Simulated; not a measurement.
System: CsCl-type CsCl, space group Pm-3m (No. 221), 2 atoms in the cell, relaxed with r2SCAN.

```cif
data_structure
_symmetry_space_group_name_H-M 'P 1'
_symmetry_Int_Tables_number 1
_cell_length_a 4.1368
_cell_length_b 4.1368
_cell_length_c 4.1368
_cell_angle_alpha 90.000
_cell_angle_beta 90.000
_cell_angle_gamma 90.000
_cell_volume 70.80
loop_
_atom_site_label
_atom_site_type_symbol
_atom_site_fract_x
_atom_site_fract_y
_atom_site_fract_z
_atom_site_occupancy
Cs1 Cs 0.00000 0.00000 0.00000 1
Cl1 Cl 0.50000 0.50000 0.50000 1
```

Method: PBE, built-in PAW set, no spin polarisation, no spin-orbit coupling, 6×6×6 k mesh, 420 eV cutoff, Fermi-Dirac smearing of 0.02 eV.

Predict the main features of the density of states.

There is a gap; over the k points computed it is 5.23 eV (direct to within 0.02 eV). Within the window shown, the tallest peak of the filled states lies 0.4 eV under the valence-band top, at about 6.3 states per eV and cell.

Spin-orbit coupling is left out, which matters for Cs. LDA, GGA and most meta-GGA functionals understate gaps.

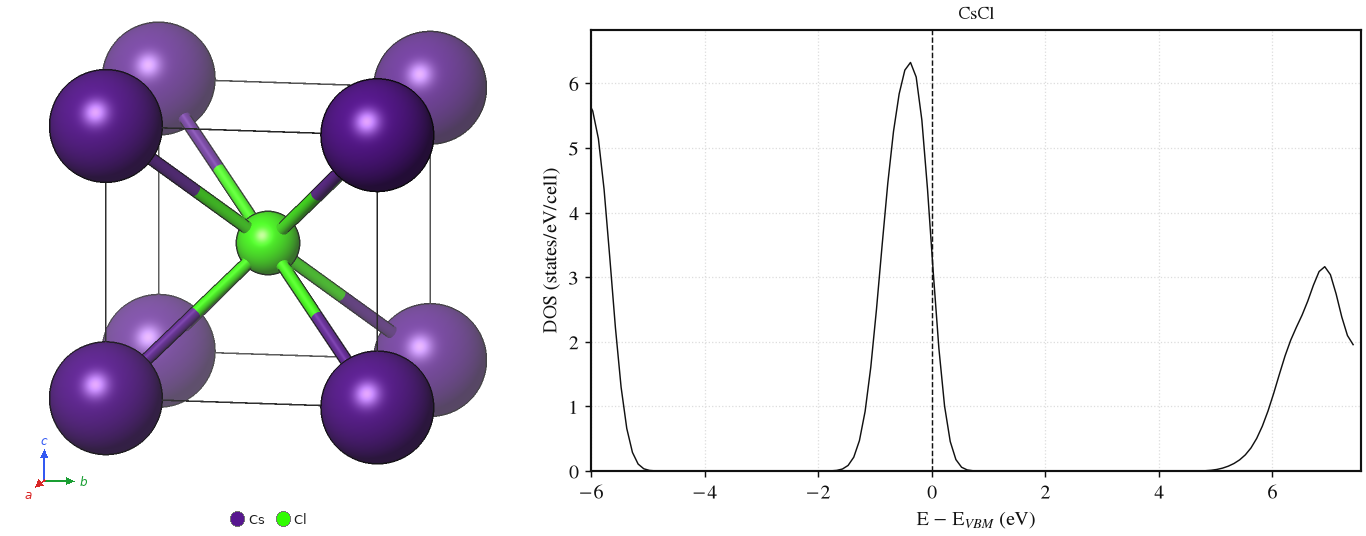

Density of states, beside the structure. Energies are counted from the top of the valence band. The DOS curve is built from the levels of the k mesh with Gaussians 0.55 eV wide, which also blur the band edges; ripples of that width can come from the mesh.

Run time: the PBE band structure behind this (2 atoms in its input) took 1.2 s of wall time on 2 threads of Arm Neoverse V2. Launch command: `dft run input.yaml --threads 2 --pin off --max-ram 2211MiB --backend cpu --events-out ev --progress --plain --runs-dir out`. The host was shared, and the program was a development build.
